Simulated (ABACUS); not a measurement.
# Run report: Rh, single-point calculation at one volume of an equation of state (part 2 of 2)

The same run, continued: Rh (Fm-3m, 1 atom in the cell); Kohn-Sham DFT of a periodic cell, SCAN, SG15 ONCV 1.2 PBE, no spin polarisation (ABACUS 3.10.1); cutoff 1401.39 eV, 8×8×8 k-mesh, fermi-dirac of 0.05 eV. The structure derives from an entry of the Crystallography Open Database. It belongs to a series of runs on one base structure; here: volume scaled by 0.94.

Geometry of the input (Å; fractional positions):
```
0.0000  1.8591  1.8591
1.8591  0.0000  1.8591
1.8591  1.8591  0.0000
Rh 0.0000  0.0000  0.0000
```

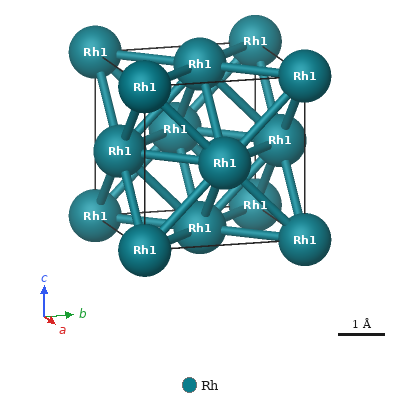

**Figure 1.** The input geometry (ball-and-stick view of the cell 4 times as large as that of the calculation, set on its symmetry axes, seen slightly off an axis; atoms are numbered from 1 in the order of the input).

The program's output, continued
```
 PW ALGORITHM --------------- ION=   1  ELEC=   1--------------------------------
 Notice: Threshold on eigenvalues was too large.
 hsover_error=0.17 > DRHO=0.0234514
 Origin diag ethr = 0.01
 New diag ethr = 0.000137949

 Density error is 0.018385015638
                          Error Threshold = 0.000137949132798
----------------------------------------------------------
     Energy           Rydberg                 eV
----------------------------------------------------------
 E_KohnSham     -216.9586730147      -2951.8741835188
 E_Harris       -217.7511145528      -2962.6559037685
 E_Fermi        1.8655663493         25.3823323482
----------------------------------------------------------

 PW ALGORITHM --------------- ION=   1  ELEC=   2--------------------------------

 Density error is 0.00313652301796
                          Error Threshold = 0.000108147150812
----------------------------------------------------------
     Energy           Rydberg                 eV
----------------------------------------------------------
 E_KohnSham     -217.0070192045      -2952.5319671772
 E_Harris       -216.5035705891      -2945.6821973572
 E_Fermi        1.8388949625         25.0194495130
----------------------------------------------------------

 PW ALGORITHM --------------- ION=   1  ELEC=   3--------------------------------

 Density error is 0.000396204137537
                          Error Threshold = 1.84501353998e-05
----------------------------------------------------------
     Energy           Rydberg                 eV
----------------------------------------------------------
 E_KohnSham     -217.0167348265      -2952.6641549949
 E_Harris       -217.0208490149      -2952.7201314003
 E_Fermi        1.8531163295         25.2129411376
----------------------------------------------------------

 PW ALGORITHM --------------- ION=   1  ELEC=   4--------------------------------

 Density error is 5.70143912051e-05
                          Error Threshold = 2.33061257375e-06
----------------------------------------------------------
     Energy           Rydberg                 eV
----------------------------------------------------------
 E_KohnSham     -217.0179147221      -2952.6802082987
 E_Harris       -217.0085076065      -2952.5522179246
 E_Fermi        1.8539961553         25.2249117824
----------------------------------------------------------

 PW ALGORITHM --------------- ION=   1  ELEC=   5--------------------------------

 Density error is 4.80218490096e-07
                          Error Threshold = 3.35378771795e-07
----------------------------------------------------------
     Energy           Rydberg                 eV
----------------------------------------------------------
 E_KohnSham     -217.0180005313      -2952.6813757931
 E_Harris       -217.0166316886      -2952.6627517325
 E_Fermi        1.8546492680         25.2337978358
----------------------------------------------------------

 PW ALGORITHM --------------- ION=   1  ELEC=   6--------------------------------

 Density error is 9.93112499884e-08
                          Error Threshold = 2.82481464763e-09
----------------------------------------------------------
     Energy           Rydberg                 eV
----------------------------------------------------------
 E_KohnSham     -217.0180017764      -2952.6813927330
 E_Harris       -217.0189229715      -2952.6939262360
 E_Fermi        1.8548315885         25.2362784341
----------------------------------------------------------

 PW ALGORITHM --------------- ION=   1  ELEC=   7--------------------------------

 Density error is 4.16639380281e-09
                          Error Threshold = 5.84183823461e-10
----------------------------------------------------------
     Energy           Rydberg                 eV
----------------------------------------------------------
 E_KohnSham     -217.0180019679      -2952.6813953385
 E_KS(sigma->0) -217.0176108834      -2952.6760743605
 E_Harris       -217.0184504054      -2952.6874966444
 E_band         -4.5025050779        -61.2597243333
 E_one_elec     -38.6839944783       -526.3227463055
 E_Hartree      32.2228877689        438.4148796722
 E_xc           -21.9782313435       -299.0291782336
 E_Ewald        -188.5778817460      -2565.7337085156
 E_entropy(-TS) -0.0007821691        -0.0106419561
 E_descf        0.0000000000         0.0000000000
 E_exx          0.0000000000         0.0000000000
 E_Fermi        1.8548516682         25.2365516328
----------------------------------------------------------

 charge density convergence is achieved
 final etot is -2952.6813953 eV
 EFERMI = 25.236551633 eV

 STATE ENERGY(eV) AND OCCUPATIONS    NSPIN == 1
 1/8 kpoint (Cartesian) = 0.0000 0.0000 0.0000 (1471 pws)
       1       -56.7576     0.00390625
       2       -23.2039     0.00390625
       3       -23.2039     0.00390625
       4       -23.2039     0.00390625
       5        16.1749     0.00390625
       6        21.6556     0.00390625
       7        21.6556     0.00390625
       8        21.6556     0.00390625
       9        23.9428     0.00390625
      10        23.9428     0.00390625
      11        42.0014        0.00000
      12        48.2589        0.00000
      13        48.2589        0.00000

 2/8 kpoint (Cartesian) = 0.033618 0.033618 0.033618 (1516 pws)
       1       -56.7342      0.0312500
       2       -23.3510      0.0312500
       3       -23.2234      0.0312500
       4       -23.2234      0.0312500
       5        16.8444      0.0312500
       6        21.3711      0.0312500
       7        21.9030      0.0312500
       8        21.9030      0.0312500
       9        23.8283      0.0312500
      10        23.8283      0.0312500
      11        42.9605        0.00000
      12        45.4950        0.00000
      13        49.2599        0.00000

 3/8 kpoint (Cartesian) = 0.067237 0.067237 0.067237 (1531 pws)
       1       -56.6773      0.0312500
       2       -23.6992      0.0312500
       3       -23.2704      0.0312500
       4       -23.2704      0.0312500
       5        18.1217      0.0312500
       6        21.4806      0.0312500
       7        22.0298      0.0312500
       8        22.0298      0.0312500
       9        24.1805      0.0312500
      10        24.1805      0.0312500
      11        41.5618        0.00000
      12        43.9204        0.00000
      13        51.6349        0.00000

 4/8 kpoint (Cartesian) = 0.10085 0.10085 0.10085 (1516 pws)
       1       -56.6200      0.0312500
       2       -24.0383      0.0312500
       3       -23.3170      0.0312500
       4       -23.3170      0.0312500
       5        18.2517      0.0312500
       6        21.6681      0.0312500
       7        21.6681      0.0312500
       8        23.8018      0.0312500
       9        25.2833     0.00880893
      10        25.2833     0.00880893
      11        37.4320        0.00000
      12        42.4060        0.00000
      13        49.7461        0.00000

 5/8 kpoint (Cartesian) = 0.13447 0.13447 0.13447 (1538 pws)
       1       -56.5961      0.0156250
       2       -24.1762      0.0156250
       3       -23.3361      0.0156250
       4       -23.3361      0.0156250
       5        18.0966      0.0156250
       6        21.4779      0.0156250
       7        21.4779      0.0156250
       8        25.7766    3.18372e-07
       9        25.8794    4.07461e-08
      10        25.8794    4.07461e-08
      11        34.8839    2.50187e-86
      12        41.5977        0.00000
      13        48.2287        0.00000

 6/8 kpoint (Cartesian) = 0.0000 0.0000 0.067237 (1515 pws)
       1       -56.7264      0.0234375
       2       -23.3465      0.0234375
       3       -23.2564      0.0234375
       4       -23.2564      0.0234375
       5        17.0709      0.0234375
       6        21.0340      0.0234375
       7        22.1525      0.0234375
       8        22.1525      0.0234375
       9        23.3139      0.0234375
      10        24.1805      0.0234375
      11        43.3654        0.00000
      12        46.3946        0.00000
      13        48.2564        0.00000

[... levels at 2 further k points ...]

------------------------------------------------------------------------------------------
 TOTAL-FORCE (eV/Angstrom)
------------------------------------------------------------------------------------------
                       Rh1         0.0000000000         0.0000000000         0.0000000000
------------------------------------------------------------------------------------------

----------------------------------------------------------------
 TOTAL-STRESS (KBAR)
----------------------------------------------------------------
       175.3177561702         0.0000000000        -0.0000000000
         0.0000000000       175.3177561702         0.0000000000
         0.0000000000        -0.0000000000       175.3177561702
----------------------------------------------------------------
 TOTAL-PRESSURE: 175.317756 KBAR

 --------------------------------------------
 !FINAL_ETOT_IS -2952.6813953385258174 eV
 --------------------------------------------
```

Standard output
```
ABACUS v3.10.1

               Atomic-orbital Based Ab-initio Computation at UStc

 dft_functional readin is: scan
 dft_functional in pseudopot file is: PBE
 Please make sure this is what you need

%%%%%%%%%%%%%%%%%%%%%%%%%%%%%%%%%%%%%%%%%%%%%%%%%%%%%%%%%%%%%%%%%%%%%%%%%%%%%%%%%%%%%%%%%%%%%%%%%%%%%%%%%
 Warning: the number of valence electrons in pseudopotential > 9 for Rh: [Kr] 4d8 5s1
 Pseudopotentials with additional electrons can yield (more) accurate outcomes, but may be less efficient.
 If you're confident that your chosen pseudopotential is appropriate, you can safely ignore this warning.
%%%%%%%%%%%%%%%%%%%%%%%%%%%%%%%%%%%%%%%%%%%%%%%%%%%%%%%%%%%%%%%%%%%%%%%%%%%%%%%%%%%%%%%%%%%%%%%%%%%%%%%%%

 UNIFORM GRID DIM        : 36 * 36 * 36
 UNIFORM GRID DIM(BIG)   : 36 * 36 * 36
 ---------------------------------------------------------
 Self-consistent calculations for electrons
 ---------------------------------------------------------
 SPIN    KPOINTS         PROCESSORS  THREADS
 1       29              4           4
 ---------------------------------------------------------
 Use plane wave basis
 ---------------------------------------------------------
 ELEMENT NATOM       XC
 Rh      1
 ---------------------------------------------------------
 Initial plane wave basis and FFT box
 ---------------------------------------------------------
 -------------------------------------------
 SELF-CONSISTENT :
 -------------------------------------------
 START CHARGE      : atomic
 ITER       ETOT/eV          EDIFF/eV         DRHO         DKIN
 DA1     -2.95187418e+03   0.00000000e+00   1.8385e-02   4.5362e-01
 DA2     -2.95253197e+03  -6.57783658e-01   3.1365e-03   1.9829e-01
 DA3     -2.95266415e+03  -1.32187818e-01   3.9620e-04   5.7475e-02
 DA4     -2.95268021e+03  -1.60533038e-02   5.7014e-05   1.7396e-03
 DA5     -2.95268138e+03  -1.16749442e-03   4.8022e-07   9.3894e-04
 DA6     -2.95268139e+03  -1.69398437e-05   9.9311e-08   4.4406e-04
 DA7     -2.95268140e+03  -2.60556725e-06   4.1664e-09   4.4521e-04
----------------------------------------------------------------
 TOTAL-STRESS (KBAR)
----------------------------------------------------------------
       175.3177561702         0.0000000000        -0.0000000000
         0.0000000000       175.3177561702         0.0000000000
         0.0000000000        -0.0000000000       175.3177561702
----------------------------------------------------------------
 TOTAL-PRESSURE: 175.317756 KBAR
```

Results in brief

| quantity | value |
| --- | --- |
| outcome | converged |
| space group (tolerance 0.01 Å) | Fm-3m (225) |
| electrons treated | 17 |
| free energy | −2952.6814 eV |
| Fermi energy | 25.237 eV |
| gap on the k-point mesh | none (metallic) |
| pressure | 17.53 GPa |
| largest force (length of the vector) | under 0.001 eV/Å |

Remarks

The cell is under a pressure of 17.5 GPa at this level, so it is not at its volume of zero pressure.

Hardware used: 4 MPI ranks of Intel Xeon Platinum 8259CL (Skylake/Cascade Lake). The host was shared with other jobs.
